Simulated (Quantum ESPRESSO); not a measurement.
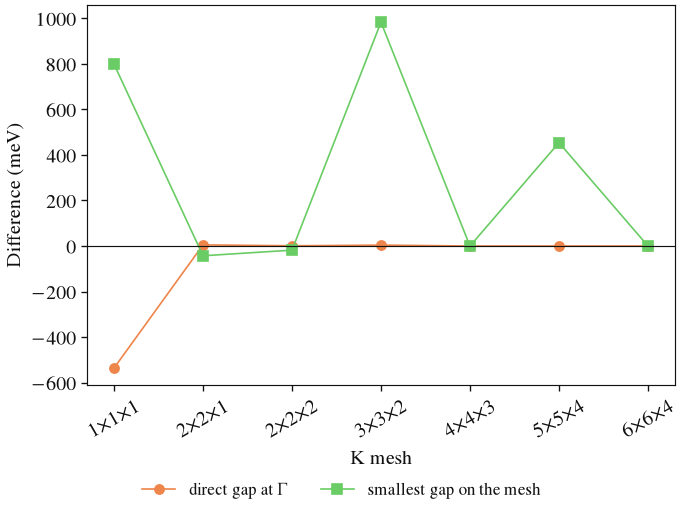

Gaps of PbO, space group P1, 4 atoms in the cell, atoms moved at random, drawn with an rms of 0.05 Å (a = 3.99 Å, b = 3.99 Å, c = 5.01 Å, α = 90.00°, β = 90.00°, γ = 90.00°) as the k mesh is raised, all else fixed. The plot shows differences from the last run, and for the smallest gap from the finest mesh that holds both band edges. Method: PBE, PseudoDojo 0.4 SR PBE stringent, no spin polarisation, no spin-orbit coupling, 1252 eV cutoff, Fermi-Dirac smearing of 0.05 eV (Quantum ESPRESSO).

### Which k mesh is enough for 10 meV?

The direct gap at Γ starts −536 meV from the last run and stays within 10 meV of it from 2×2×1 on. The smallest gap needs the band edges (Γ and M) on the mesh. The meshes that have them give 1.082 eV (2×2×1), 1.106 eV (2×2×2), 1.124 eV (4×4×3) and 1.125 eV (6×6×4), the last being the best value; the others give 1.923 eV (1×1×1), 2.108 eV (3×3×2) and 1.579 eV (5×5×4).

| k mesh | direct gap at Γ (eV) | smallest gap on the mesh (eV) |
| --- | --- | --- |
| 1×1×1 | 1.924 | 1.923 |
| 2×2×1 | 2.465 | 1.082 |
| 2×2×2 | 2.461 | 1.106 |
| 3×3×2 | 2.464 | 2.108 |
| 4×4×3 | 2.460 | 1.124 |
| 5×5×4 | 2.460 | 1.579 |
| 6×6×4 | 2.460 | 1.125 |

Spin-orbit coupling is left out, which matters for Pb.

Run times: 7 timed runs behind this (PBE single point; inputs of 4 atoms) took 6.9 s to 6 min of wall time each (median 51 s), on one thread of Arm Neoverse V1. Launch command: `OMP_NUM_THREADS=1 pw.x -in pw.in > pw.out`. The hosts were shared with other jobs. The version of Quantum ESPRESSO was 7.5.
